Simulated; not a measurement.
```xyz
2
Lattice="2.9354 0.0000 0.0000 0.0000 2.9354 0.0000 0.0000 0.0000 2.9354" Properties=species:S:1:pos:R:3 pbc="T T T"
Ru    0.0000    0.0000    0.0000
Si    1.4677    1.4677    1.4677
```

Space group Pm-3m; a structure from a database of computed crystals, not necessarily the ambient phase.

Computed with Kohn-Sham DFT of a periodic cell, PBE, built-in PAW.

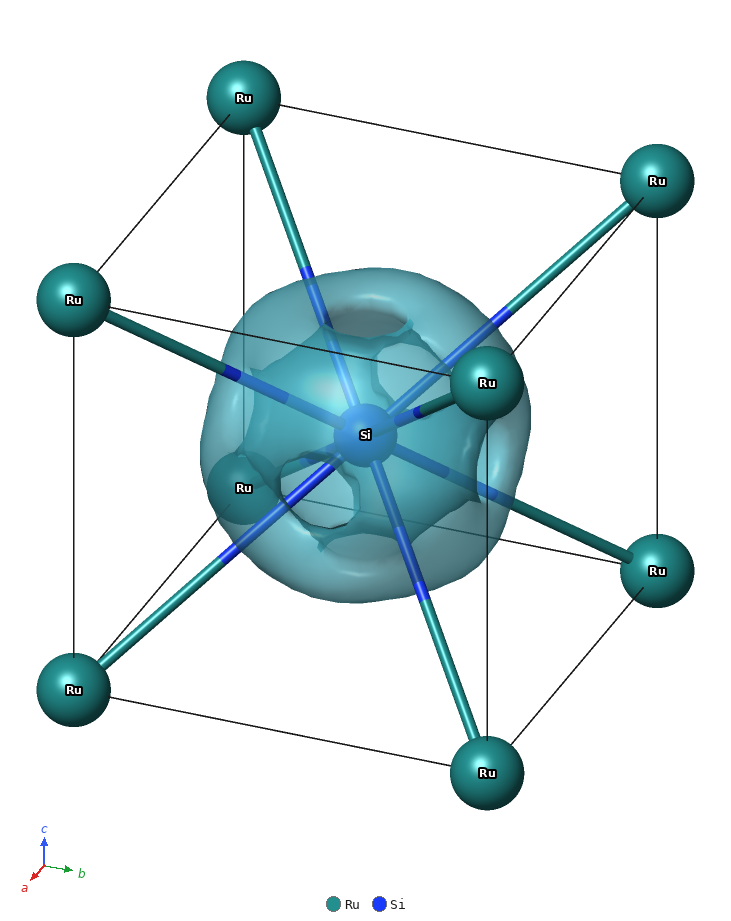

SiRu. Isosurface of the electron localisation function at 0.55 (cyan), seen at an oblique angle. Core shells and regions of very low density are left out. Sticks mark near contacts.

### Describe the localisation domains.

The surface consists of one region wrapped around Si (its valence shell), counted in one cell of 2 atoms. Any copies at cell faces, edges or corners count once.

Values along the shortest contacts:
Si–Ru (2.54 Å): the ELF peaks at about 0.65 in the valence shell of Si, 0.9 Å from its nucleus, and is about 0.40 at the midpoint.

Cost: a run of the PBE single point behind this (2 atoms in its input) needed 1.1 s of wall time on one thread of Intel Xeon at 2.3 GHz, with a peak memory of 0.31 GiB. The host was shared, so the time is rough. The program was a development build.
